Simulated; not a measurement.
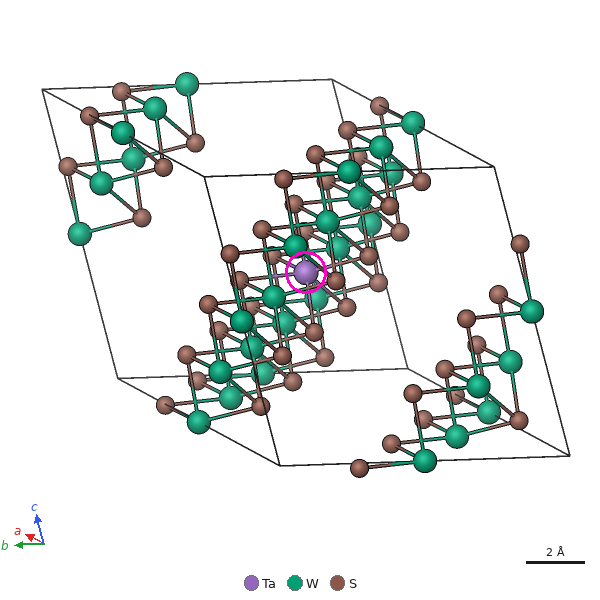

The crystal in a ball-and-stick representation, seen from a general direction. The frame is the supercell; atoms at its boundary are shown with their periodic copies. The host is WS2, in a cell of 48 sites, and the cell carries a charge of -1. A ring marks the defect's site.

Question: Name the defect and give its surroundings.

Answer: Tantalum on a tungsten site (a substitutional impurity). It is bonded to six S in a trigonal prismatic arrangement at about 2.5 Å. Some metal-metal contacts may not be counted.

The atoms were relaxed in the host's cell with DFT PBE, scalar-relativistic, plane waves, PAW.

Cost: a run of the PBE relaxation behind this took 52 s of wall time on 4 threads of Intel Xeon Platinum 8559C (Emerald Rapids). Shared machine; development build.
